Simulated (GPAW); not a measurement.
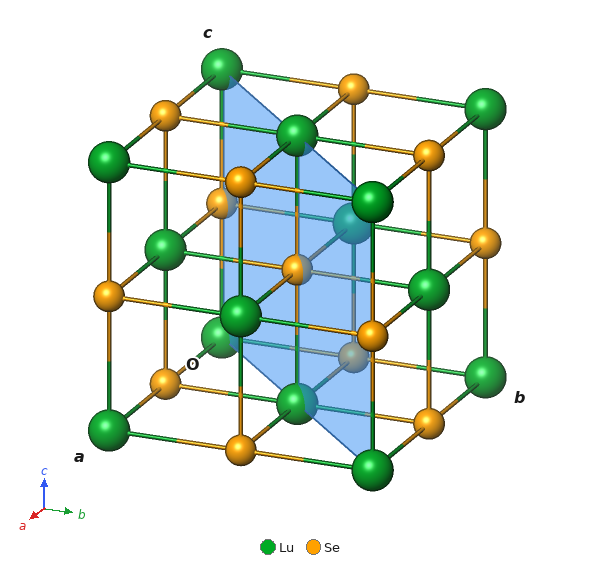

Crystal: LuSe, an entry of the Crystallography Open Database, as set up for an electronic-structure calculation. Every member of one family of equally spaced planes, hx + ky + lz = a whole number, that cuts the unit cell is shaded (one member passes through the origin O). Symmetry computed with spglib at a tolerance of 0.002 Å; standard conventional cell.

a = 5.576 Å, b = 5.576 Å, c = 5.576 Å, α = 90.00°, β = 90.00°, γ = 90.00°.

Index the planes.

Answer. (1 −1 0); the opposite sign names the same planes. The member next to the origin meets the axes a at 1, b at −1, c never.

What is the spacing?

Answer. d = 3.943 Å.

Which atoms of the cell lie in these planes (within 0.03 Å)?

Answer. 2 of the 4 Lu, 2 of the 4 Se.

Run time: a run of the PBE single point behind this (2 atoms in its input) needed 34 s (wall time) on one thread of Intel Xeon Platinum 8488C (Sapphire Rapids). The host was shared with other jobs.
